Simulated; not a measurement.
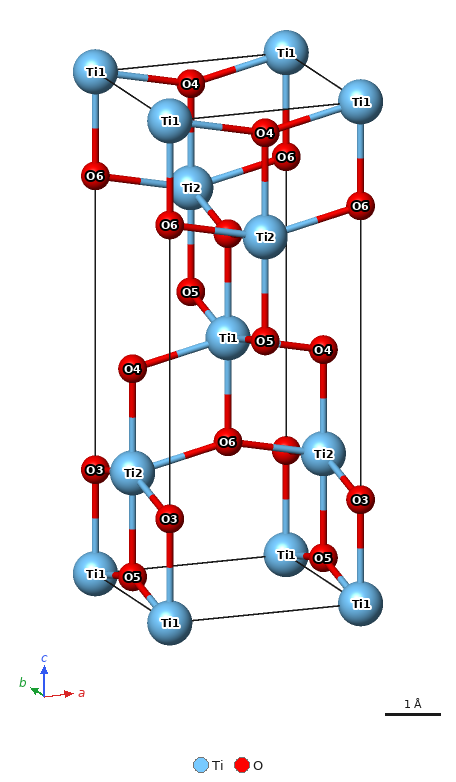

Fig. 1: The structure (ball-and-stick view of the cell 2 times as large as that of the calculation, set on its symmetry axes, seen slightly off an axis; atoms are numbered from 1 in the order of the input). Near neighbours in the crystal (not all of them lie inside the picture): Ti has 6 O at 1.93 to 1.99 Å; O has 3 Ti at 1.93 to 1.99 Å.

Run report: TiO₂, band-structure calculation

TiO₂ (I4₁/amd, 6 atoms in the cell), computed with DFT r2SCAN, scalar-relativistic, plane waves, PAW, no spin polarisation.

The structure derives from an entry of the Crystallography Open Database. Figures and captions count atoms from 1; the log counts them from 0 in places.

Output:
```
scf.n_extra_bands = 15 over 24 filled bands (N_el = 48.0): the run solves 39 bands
Engine: dft, aarch64-unknown-linux-gnu
Pseudopotentials: kind: paw
Pseudopotential: Ti, paw, valence charge 12, recommended cutoff 500 eV (meta_gga), Ti.paw
Pseudopotential: O, paw, valence charge 6, recommended cutoff 500 eV (meta_gga), O.paw
Functional definition: r2SCAN
  parameter k0 = 0.174
  parameter k1 = 0.065
  parameter a1 = 4.9479
  exchange = r2scan_x(k0 = k0, k1 = k1, a1 = a1)
  correlation = r2scan_c
Crystal: 6 atoms, lattice volume = 68.391 Å³
Basis set: ecut = 500 eV, 1693 PW (Γ), exchange–correlation on 180×180×180 points (64 copies of the dense FFT grid, shifted against one another)
Bands: 39, of which v1, the nominal top of the filled ones, is band 24 counted from 1 (23 counted from 0)
Symmetry: 16 space group operations
Space group: I41/amd (ITA 141), of the structure as read, at distance tolerance 4.1e-5 Å
k-points: 59 of 512
Non-local potential: Ti, projectors of the file, l = 0: 3, l = 1: 2, l = 2: 3, l = 3: 1
Non-local potential: O, projectors of the file, l = 0: 2, l = 1: 2, l = 2: 1
PAW form: soft (Blöchl's): semilocal exchange-correlation on the pseudo side does not see the compensation charge
PAW frozen core: Ti, regenerated for the run's functional (the file was generated under x = pbe(κ = 0.804, μ = 0.2195149727645171), c = pbe(β = 0.06672455060314922))
PAW frozen core: O, regenerated for the run's functional (the file was generated under x = pbe(κ = 0.804, μ = 0.2195149727645171), c = pbe(β = 0.06672455060314922))
PAW one-centre angular grid: Ti, 590 points (default); XC on 160 Gauss nodes
PAW one-centre angular grid: O, 302 points (default); XC on 160 Gauss nodes
Initial density: superposition of atomic densities (neutral atoms: chi_scale 0, normalization atom), corrected by the library's trained network
Initial wavefunctions: pseudopotential atomic-orbital guess
Functional: x = r2scan, c = r2scan; τ floored in thin density (d = 2e-4 eV/Å³)
SCF iter   1: F=—  HF=-7292.639678 eV  |F-HF|=—  |Δ(HF+E_count)|=         —  Δρ=2.69e-2  dr2=5.80e-1  dr2_τ=3.96e-1  ethr=1.77e-3  ⟨swp⟩=6.0  Hψ=9438  notcnv=0  defer=144
preconditioner: auto → none  [insulator: Δε(μ)=3.090 eV  Ē_g=14.631 eV  σ=0.020 eV  W_gap=1.00  n_scr=14 (ndim 8)  ℏωp=25.4 eV  f_vac=0.103  D(μ)=0.00/eV (n_scr^D=0)  ε∞_Penn≈4.0]
SCF iter   2: F=—  HF=-7292.824228 eV  |F-HF|=—  |Δ(HF+E_count)|=   1.85e-1  Δρ=3.63e-2  dr2=8.54e-1  dr2_τ=1.02e-1  ethr=1.21e-3  ⟨swp⟩=2.3  Hψ=4361  notcnv=0  defer=501
SCF iter   3: F=—  HF=-7292.662034 eV  |F-HF|=—  |Δ(HF+E_count)|=   1.62e-1  Δρ=6.58e-3  dr2=1.23e-2  dr2_τ=1.35e-3  ethr=1.21e-3  ⟨swp⟩=2.0  Hψ=2875  notcnv=0  defer=501
SCF iter   4: F=—  HF=-7292.663609 eV  |F-HF|=—  |Δ(HF+E_count)|=   1.58e-3  Δρ=1.75e-3  dr2=2.47e-3  dr2_τ=2.13e-4  ethr=2.55e-5  ⟨swp⟩=2.1  Hψ=3045  notcnv=0  defer=501
SCF iter   5: F=—  HF=-7292.663181 eV  |F-HF|=—  |Δ(HF+E_count)|=   4.28e-4  Δρ=2.54e-4  dr2=1.11e-5  dr2_τ=3.78e-6  ethr=5.14e-6  ⟨swp⟩=2.0  Hψ=2874  notcnv=0  defer=501
SCF iter   6: F=—  HF=-7292.663200 eV  |F-HF|=—  |Δ(HF+E_count)|=   1.95e-5  Δρ=5.61e-5  dr2=1.48e-6  dr2_τ=1.63e-7  ethr=2.32e-8  ⟨swp⟩=2.2  Hψ=3483  notcnv=0  defer=501
SCF iter   7: F=—  HF=-7292.663201 eV  |F-HF|=—  |Δ(HF+E_count)|=   9.21e-8  Δρ=2.38e-5  dr2=5.23e-7  dr2_τ=1.36e-8  ethr=3.09e-9  ⟨swp⟩=1.7  Hψ=2765  notcnv=0  defer=501
SCF iter   8: F=-7292.663200 eV  HF=-7292.663200 eV  |F-HF|=1.18e-10  |Δ(HF+E_count)|=   9.05e-8  Δρ=9.65e-7  dr2=2.99e-10  dr2_τ=8.70e-11  ethr=2.08e-10  ⟨swp⟩=12.7  Hψ=15490  notcnv=0
SCF 1 converged in 8 iterations: F = -7292.663200 eV  dr2 = 2.99e-10
  greatest PAW one-centre occupation: 1.000 electrons in one spin orbital (limit 2), on the Ti atom at site 1 (counted from 0), in its partial waves of l = 0
NSCF: frozen V_eff on 130 k-points
NSCF: frozen V_eff on 163 k-points
SCF converged after 8 iterations
Free energy (F): -7292.663200 eV
Harris-Foulkes:  -7292.663200 eV  (|F-HF|=1.18e-10)
Internal energy: -7292.663200 eV  (E = F + TS)
E sigma→0 (E₀):  -7292.663200 eV
Fermi energy:    8.157944 eV
--- Per-component energies (eV) ---
  E_band       = -507.919983
  E_kinetic    = 1251.719174
  E_local      = -3571.187391  (includes V_loc(G=0)·N_el)
  E_nonlocal   = 191.964287
  E_hartree    = 1382.682347
  E_xc         = -482.714480
  E_vxc        = -693.317445  (∫ρ·V_xc dr)
  E_paw        = -2747.617693  (= ΣΔE_a)
  E_vpaw       = -498.329477  (= ΣTr[D̂ρ^β])
  E_aug_tail   = 0.004417  (compensation charges beyond the density's cutoff)
  E_vtau       = 45.861813  (kinetic-family band-sum trace: ∫τ·v_τ [+ j·A + Jᵃ·Aᵃ] dr)
  E_ewald      = -3316.879185
  E_core_change = -0.634678  (= ΣΔE_core)
  E_smearing   = -0.000000  (= −TS)
  E_closure    = -0.000000  (closes the sum)
  Σ components = -7292.663200   (vs F -7292.663200, Δ=0.00e0)
--- Forces (eV/Å), atoms counted from 1 ---
  atom   1  Ti     0.00000000     0.00000000     0.00000000
  atom   2  Ti    -0.00000000     0.00000000     0.00000000
  atom   3  O      0.00000000     0.00000000    -0.00082049
  atom   4  O      0.00000000     0.00000000    -0.00082049
  atom   5  O      0.00000000     0.00000000     0.00082049
  atom   6  O      0.00000000     0.00000000     0.00082049
  max |Σ_I F_I| component: 5.85e-18 eV/Å
--- Stress (GPa, compression-positive) ---
        0.000934       0.000000       0.000000
        0.000000       0.000934       0.000000
        0.000000      -0.000000      -0.009598
  P = ⅓ Tr σ = -0.0026 GPa (-0.026 kbar)
--- Band table (eV; the first three rows and the last of 59) ---
  k-point 0: bands = ["-51.6890", "-51.6304", "-27.0876", "-26.8469", "-26.8469", "-26.7781", "-26.7781", "-26.6923", "-11.7592", "-10.7475", "-10.6222", "-10.2702", "2.8471", "3.0250", "3.0250", "3.3867", "4.8209", "4.8209", "4.8564", "6.0908", "6.1223", "6.1223", "6.4391", "6.4391", "9.4424", "10.1549", "11.3558", "11.3558", "11.3563", "11.3563", "12.3391", "12.5422", "12.6100", "13.6352", "15.0042", "19.5827", "21.0330", "24.0143", "24.0143"]
  k-point 1: bands = ["-51.6861", "-51.6319", "-27.0867", "-26.8764", "-26.8577", "-26.7951", "-26.7784", "-26.6871", "-11.6087", "-10.6558", "-10.5564", "-10.2252", "2.7203", "2.8236", "2.8385", "3.4159", "4.5247", "4.9316", "4.9994", "5.7677", "5.7896", "5.7909", "6.1618", "6.6063", "10.0340", "10.2381", "10.7621", "11.0757", "11.1321", "11.3087", "12.7326", "13.1327", "13.2908", "13.8585", "15.5705", "19.7500", "21.0566", "22.5114", "24.6900"]
  k-point 2: bands = ["-51.6782", "-51.6367", "-27.0844", "-26.9406", "-26.8825", "-26.8363", "-26.7735", "-26.6869", "-11.2152", "-10.4482", "-10.3865", "-10.1209", "2.2632", "2.4939", "2.7439", "3.6099", "4.0077", "4.3257", "4.5242", "4.8921", "5.0541", "5.9234", "6.2916", "6.6788", "10.2660", "10.4205", "10.8396", "11.0198", "11.0787", "11.6184", "13.0410", "14.0496", "14.1742", "14.2326", "16.9400", "20.1302", "20.8064", "21.3129", "23.5312"]
  k-point 58: bands = ["-51.6598", "-51.6598", "-26.8934", "-26.8934", "-26.8693", "-26.8693", "-26.7555", "-26.7555", "-11.1861", "-11.1861", "-10.5352", "-10.5352", "3.1123", "3.1123", "3.1129", "3.1129", "4.8493", "4.8493", "5.5195", "5.5195", "5.6232", "5.6232", "6.7922", "6.7922", "9.7869", "9.7869", "11.1028", "11.1028", "11.6233", "11.6233", "12.2223", "12.2223", "13.1304", "13.1304", "16.9981", "16.9981", "23.8084", "23.8084", "24.5155"]
--- Löwdin populations: 6 sites ---
  site symbol       q [e]
     0     Ti     10.5503
     1     Ti     10.5503
     2      O      6.6837
     3      O      6.6837
     4      O      6.6837
     5      O      6.6837
  spilling = 0.003435 (of n_electrons = 48.000000)
--- Bader charges: 6 sites ---
  site symbol  charge [e]  shift [e]
     0     Ti      2.3743     0.0039
     1     Ti      2.3743     0.0039
     2      O     -1.1871     0.0019
     3      O     -1.1871     0.0020
     4      O     -1.1872     0.0020
     5      O     -1.1871     0.0019
  estimated error of the sums over rays = 4.2e-4 e
```

File populations.tsv:
```
# site	symbol	l	j	q
# orbitals = lowdin
# n_electrons = 48.000000
# spilling = 0.003435
0	Ti	0_3S	-	1.927642
0	Ti	0_4S	-	0.423704
0	Ti	1_3P	-	5.985734
0	Ti	2_3D	-	2.213175
1	Ti	0_3S	-	1.927642
1	Ti	0_4S	-	0.423704
1	Ti	1_3P	-	5.985734
1	Ti	2_3D	-	2.213175
2	O	0_2S	-	1.756858
2	O	1_2P	-	4.926794
3	O	0_2S	-	1.756858
3	O	1_2P	-	4.926794
4	O	0_2S	-	1.756858
4	O	1_2P	-	4.926794
5	O	0_2S	-	1.756858
5	O	1_2P	-	4.926794
```

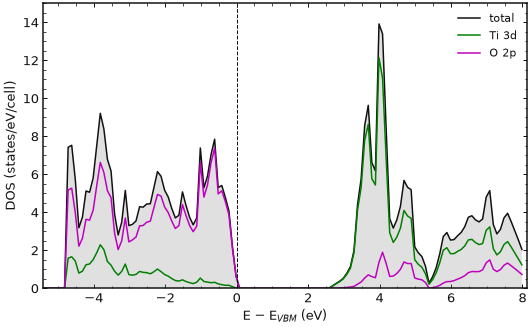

Fig. 2: Density of states (projected on Löwdin-orthogonalised atomic shells), with energies from the valence-band top. There is a gap of 2.57 eV on the k-point mesh.

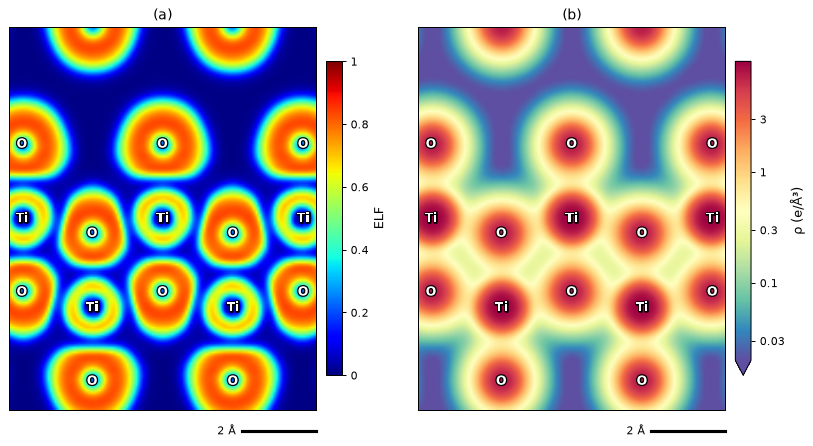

Fig. 3: (a) ELF; (b) valence electron density on the (010) plane of the conventional cell. Atoms in the plane: Ti and O. Ti–O (1.93 Å): ρ at the midpoint is about 0.74 e/Å³; the ELF is about 0.20 at the midpoint. Ti–O (1.99 Å): the density is about 0.66 e/Å³ at the midpoint; the ELF is about 0.20 at the midpoint. Away from the nuclei the density in this plane falls to 0.02 e/Å³ at its lowest. The strong features right at Ti lie inside the PAW spheres (semicore, d or f shells) and say nothing about bonding. The plotted fields are those of the smooth pseudo-waves, so they aren't physical inside the PAW spheres.

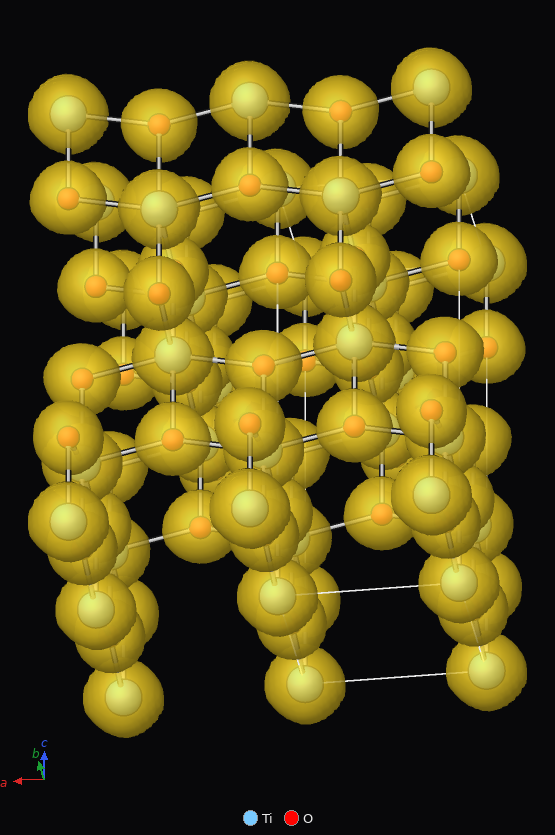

Fig. 4: Isosurface of the valence pseudo-density at 1 e/Å³ (yellow), seen at an oblique angle. Sticks mark near contacts. The outline is the cell set on symmetry axes. At this value the density breaks into separate islands; it holds about 70 % of the electrons treated as valence (semicore included). It is pinched off along the Ti–O (1.93 Å) and Ti–O (1.99 Å) contacts. On the grid the lowest density along these lines, outside the cores, is 0.74 e/Å³ (Ti–O, 1.93 Å) and 0.66 e/Å³ (Ti–O, 1.99 Å).

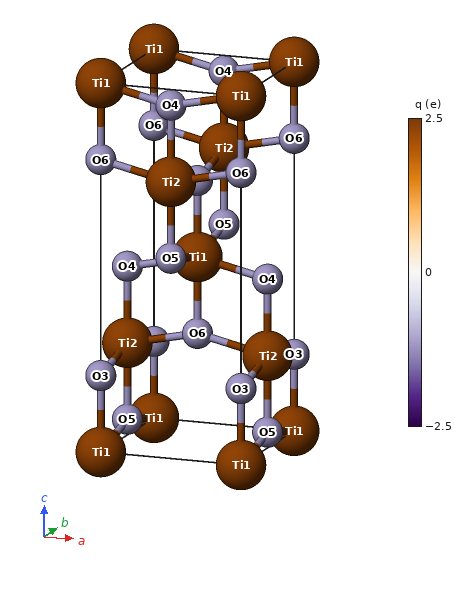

Fig. 5: Bader charges, as the colour of each atom (ball-and-stick view of the cell 2 times as large as that of the calculation, set on its symmetry axes, seen slightly off an axis; atoms are numbered from 1 in the order of the input). By element: Ti +2.37 and O −1.19 e.

This output came from the following input.

Input file:
```yaml
crystal:
  lattice:
    - [-1.8889611631, 1.8889611631, 4.7917440005]
    - [1.8889611631, -1.8889611631, 4.7917440005]
    - [1.8889611631, 1.8889611631, -4.7917440005]
  atoms:
    - { symbol: Ti, position: [0.0, 0.0, 0.0] }
    - { symbol: Ti, position: [0.75, 0.25, 0.5] }
    - { symbol: O, position: [0.2072814075, 0.2072814075, 0.0] }
    - { symbol: O, position: [0.9572814075, 0.4572814075, 0.5] }
    - { symbol: O, position: [0.5427185925, 0.0427185925, 0.5] }
    - { symbol: O, position: [0.7927185925, 0.7927185925, 0.0] }
basis:
  ecutwfc: 500
kpoints:
  mp_grid: { grid: [8, 8, 8] }
  band_path:
    path:
      - [[0.0, 0.0, 0.0], [0.0, 0.0, 0.5], [0.25, 0.25, 0.25], [0.0, 0.5, 0.0], [0.0, 0.0, 0.0], [0.5, 0.5, -0.5], [0.2888507, 0.7111493, -0.2888507]]
      - [[-0.2888507, 0.2888507, 0.2888507], [0.0, 0.0, 0.0]]
      - [[0.0, 0.0, 0.5], [-0.0777014, 0.0777014, 0.5]]
      - [[0.5, 0.5, -0.0777014], [0.5, 0.5, -0.5]]
    npoints: 14
hamiltonian:
  xc: r2scan
scf:
  occupations: { method: gaussian, width: 0.02 }
  n_extra_bands: 15
output:
  forces: true
  stress: true
  eigenvalues: true
  populations: true
  dos: { projected: true, de: 0.02, nscf_kmesh: { grid: [12, 12, 12] } }
  bader: true
  write_density: true
  write_potential: true
  elf: true
  volumetric_format: npy
```

Run as:
```bash
dft run input.yaml --threads 4 --pin off --max-ram 10240MiB --backend cpu --events-out ev --progress --plain --runs-dir out
```

Key numbers:

| quantity | value |
| --- | --- |
| outcome | converged |
| space group (tolerance 0.01 Å) | I4₁/amd (141) |
| electrons treated | 48 |
| free energy | −7292.6632 eV |
| Fermi energy | 8.158 eV |
| gap on the k-point mesh | 2.57 eV |
| gap on the band path | 2.53 eV |
| pressure | 0.00 GPa |
| largest force (length of the vector) | 0.001 eV/Å |
| hardware | 4 threads of Arm Neoverse V1, 24 GiB of memory available, shared host |
| wall time | 34 s (CPU time 2.2 min) |
| peak memory | 0.88 GiB |
